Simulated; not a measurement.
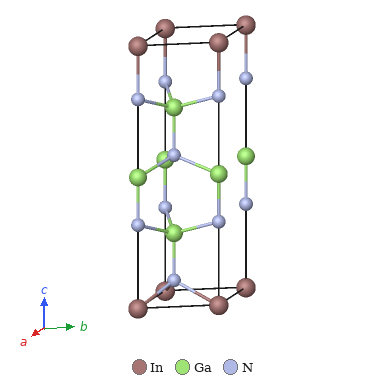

System: InGa₃N₄, space group P3m1 (No. 156). The picture shows the cell.

Structure:
```
CELL_PARAMETERS angstrom
3.26399 0.00000 0.00000
-1.63199 2.82670 0.00000
0.00000 0.00000 10.71344
ATOMIC_POSITIONS crystal
In 0.00000 0.00000 0.99786
Ga 0.66667 0.33333 0.25936
Ga 0.66667 0.33333 0.73802
Ga 0.00000 0.00000 0.49855
N 0.66667 0.33333 0.07984
N 0.66667 0.33333 0.55610
N 0.00000 0.00000 0.31671
N 0.00000 0.00000 0.79536
```

Computed with an electronic-structure code: one atom of a crystal moved along a line, all else fixed, by plane-wave density functional theory with PAW datasets, free energies less that of the undisturbed cell; scalar-relativistic. Level: PBEsol, no spin polarisation.

| setting | value |
| --- | --- |
| wave cutoff | 420 eV |
| k mesh | 12×12×4 |
| occupations | Gaussian |
| smearing width | 0.05 eV |
| k shift | (0, 0, 0) (mesh steps) |
| start | relaxed |
| moved atom | 5 |
| direction | (1, 0, 0) (Cartesian unit vector) |

The points at displacement −0.4, 0.2 and 0.6 follow from computed ones by symmetry.

Describe the result: the energy change and force along the direction (sum over moved atoms) against displacement. The displacement takes the values −0.6, −0.4, −0.2, 0.0, 0.1, 0.2, 0.3, 0.4, 0.5, 0.6 Å.

The energy rises on both sides of the starting structure, which is therefore the lowest of these points. The energy change is 3.00 eV/cell at displacement −0.6 Å and 3.00 eV/cell at 0.6 Å; the lowest computed point is at displacement 0.0 Å (0.00 eV/cell). The force along the direction (sum over moved atoms) falls from 11.4 eV/Å at displacement −0.6 Å to −11.4 eV/Å at 0.6 Å, and changes sign near 0.0 Å. The harmonic force constant k (E = k x²/2 near the start) is 14 eV/Å².

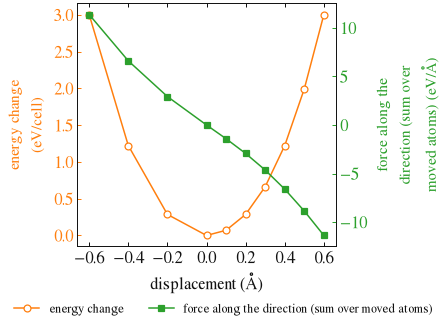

Run times: 7 of the runs behind this (PBEsol single point; inputs of 8 atoms) took 17 to 21 s of wall time each (median 18 s), on 2 threads of AMD EPYC 9R45 (Zen 5) or Arm Neoverse V1. Launch command: `dft run input.yaml --threads 2 --pin off --max-ram 5120MiB --backend cpu --events-out ev --progress --plain --runs-dir out`. The hosts were shared, so the times are rough. The program was a development build.
